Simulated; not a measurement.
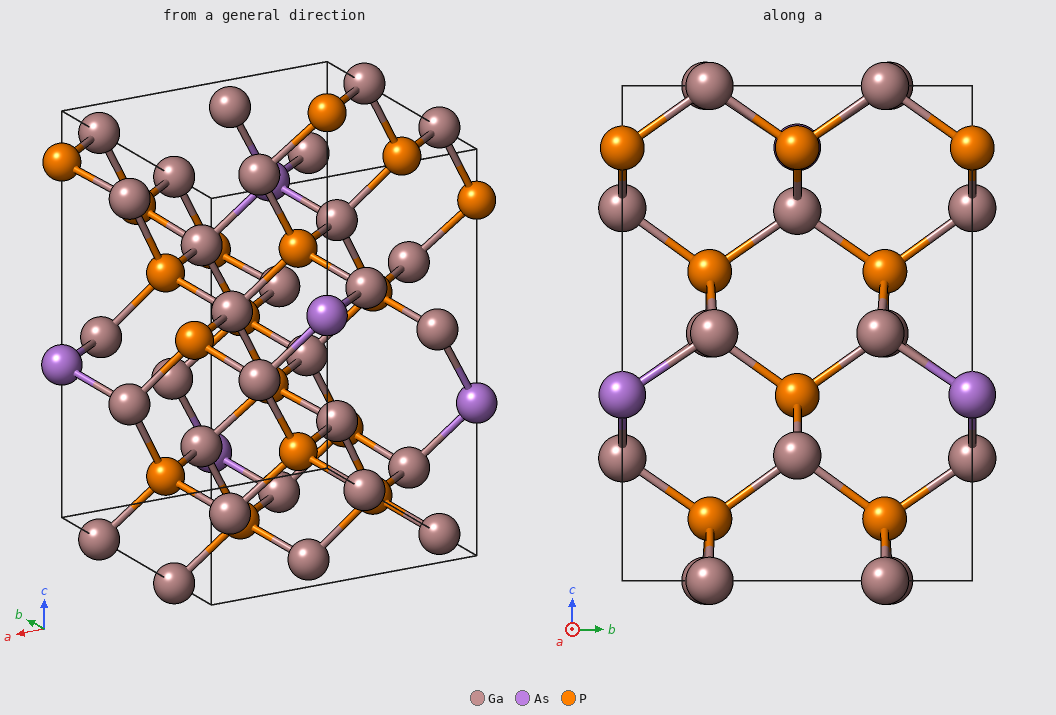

Shown here is a ball-and-stick view of the crystal, taken from a general direction and along the a axis. Lines trace the edges of the conventional unit cell.

Lattice: a = 7.785 Å, b = 7.785 Å, c = 11.010 Å, α = 90.00°, β = 90.00°, γ = 90.00°.

The composition is Ga8AsP6.

Give the crystal system and centring.

Answer. Body-centred orthorhombic.

Give the coordination environment of P.

Answer. Each P has four Ga in a tetrahedral arrangement at about 2.4 Å.

What are the neighbours of As?

Answer. Four Ga in a tetrahedral arrangement at about 2.4 Å.

What is the topology of the bonding, in broad terms?

Answer. The bonds build a three-dimensional framework.

The model was built from a structure listed in the Materials Project, repeated into a supercell with a point defect put in. Later steps of the study changed the cell or its atoms. It was the input of a calculation with the program.

Timing: a run of the PBE path search behind this (15 atoms in its input) took 9.1 min (wall time) on 4 threads of Arm Neoverse V1, with a peak memory of 2 GiB. The host was shared, so the time is rough. The program was a development build.
